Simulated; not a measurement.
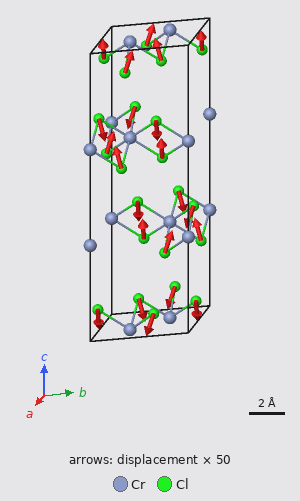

This is a relaxation of crystalline CrCl3 (set up in R-3). The starting structure is drawn; red arrows show the displacements (the part carried along by the change of the cell is left out), magnified 50 times.

The picture is a ball-and-stick view of the conventional cell (3 times the calculation's cell), seen slightly off an axis. Lengths and directions refer to the drawn axes.

Case: volume × 1.03, shape and atoms relaxed.

Computed with an electronic-structure code, DFT PBE+D3(BJ), scalar-relativistic, plane waves, PAW.

Input file:
```yaml
crystal:
  lattice:
    - [3.0064523164, 1.7357760542, 5.7996541389]
    - [-3.0064523164, 1.7357760542, 5.7996541389]
    - [0.0, -3.4715521083, 5.7996541389]
  atoms:
    - { symbol: Cr, position: [0.333484735, 0.333484735, 0.333484735], spin: 2.9 }
    - { symbol: Cr, position: [0.666515265, 0.666515265, 0.666515265], spin: 2.9 }
    - { symbol: Cl, position: [0.7243221039, 0.0766687496, 0.4307550521] }
    - { symbol: Cl, position: [0.9233312504, 0.5692449479, 0.2756778961] }
    - { symbol: Cl, position: [0.0766687496, 0.4307550521, 0.7243221039] }
    - { symbol: Cl, position: [0.5692449479, 0.2756778961, 0.9233312504] }
    - { symbol: Cl, position: [0.2756778961, 0.9233312504, 0.5692449479] }
    - { symbol: Cl, position: [0.4307550521, 0.7243221039, 0.0766687496] }
basis:
  ecutwfc: 420
kpoints:
  mp_grid: { grid: [6, 6, 6] }
hamiltonian:
  xc: pbe
  dispersion: d3bj
scf:
  occupations: { method: gaussian, width: 0.02 }
output:
  forces: true
  stress: true
  eigenvalues: true
  populations: true
magnetization:
  spin_polarized: true
relax:
  adjacent_minimum: "off"
  f_tol: 0.01
  max_steps: 30
  cell: { stress_tol: 0.1, fix: [volume] }
```

Run as
```bash
dft run input.yaml --threads 2 --pin off --max-ram 5120MiB --backend cpu --events-out ev --progress --plain --runs-dir out
```

> What did the optimiser do to the structure, and how much energy did it gain?

The energy falls by 2.6 meV per atom in 2 accepted moves (3 points after the start). Largest force component: 0.21 eV/Å at the start, 0.0024 eV/Å at the end. The pressure goes from −1.73 to −0.47 GPa. The SCF was repeated once at an unchanged geometry on a basis and grid sized afresh for the cell, which shifted the energy by less than 0.05 meV per atom at most. The largest moves relative to the cell, 0.028 Å, are those of Cl3, Cl4, Cl5, Cl6, Cl7 and Cl8. Cl3 goes along [−1 −1 1]. Cr stays in place. The drawn cell changes at constant volume: a = b 6.013 → 5.982 Å (−0.5 %), c 17.399 → 17.579 Å (+1.0 %). Some distances before and after: Cr1–Cl3 2.367 → 2.348 Å. The space group stays R-3 (No. 148). The run took 78 s on 2 threads of Arm Neoverse V2, with other jobs on the host, peak memory 0.81 GiB.
